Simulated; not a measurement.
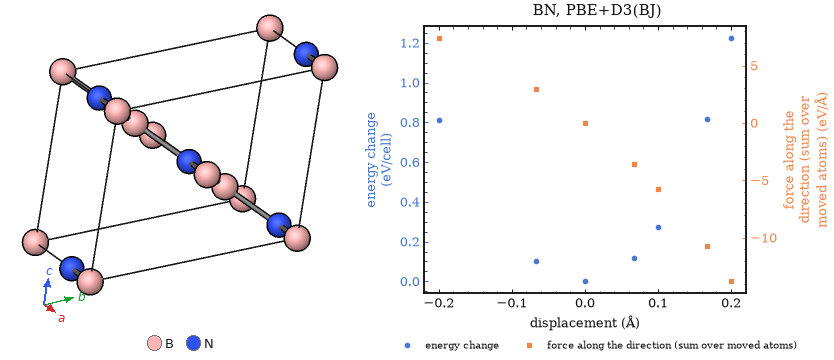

The figure shows the energy change and force along the direction (sum over moved atoms) against displacement for BN, space group Fmm2 (No. 42). The cell is drawn beside the plot.

The given structure:
```xyz
8
Lattice="0.0000 0.0000 4.3377 2.5077 3.3395 2.1688 -2.5077 3.3395 2.1688" Properties=species:S:1:pos:R:3 pbc="T T T"
B     1.2538    3.3395    4.3381
B    -1.2538    3.3395    4.3381
B     0.0000    3.3395    2.1693
B     2.5077    3.3395    2.1693
N     1.2538    3.3395    2.8915
N    -1.2538    3.3395    2.8915
N     0.0000    3.3395    5.0603
N     0.0000    0.0000    2.8915
```

Calculation: one atom of a crystal moved along a line, all else fixed, by plane-wave density functional theory with PAW datasets, free energies less that of the undisturbed cell; scalar-relativistic. Level: PBE with D3(BJ), no spin polarisation.

- wave cutoff: 420 eV
- k mesh: 6×6×6
- occupations: Gaussian
- smearing width: 0.05 eV
- k shift: (0, 0, 0) (mesh steps)
- start: relaxed
- moved atom: 1
- direction: (0, 0, −1) (Cartesian unit vector)

The points at displacement −0.1333 Å, 0.0333 Å and 0.1333 Å are left out of the plot. What values does the calculation give there?

```json
{"displacement (Å)": "-0.1333", "energy change (eV/cell)": "0.38", "force along the direction (sum over moved atoms) (eV/Å)": "5.4"}
{"displacement (Å)": "0.0333", "energy change (eV/cell)": "0.03", "force along the direction (sum over moved atoms) (eV/Å)": "-1.7"}
{"displacement (Å)": "0.1333", "energy change (eV/cell)": "0.50", "force along the direction (sum over moved atoms) (eV/Å)": "-8.1"}
```

Cost: 10 of the runs behind this (PBE+D3(BJ) single point; inputs of 8 atoms) needed 6.8 to 12 s of wall time each (median 7.6 s), on one thread of Intel Xeon Platinum 8259CL (Skylake/Cascade Lake). Launch command: `dft run input.yaml --threads 1 --pin off --max-ram 2560MiB --backend cpu --events-out ev --progress --plain --runs-dir out`. The hosts were shared, so the times are rough. The program was a development build.
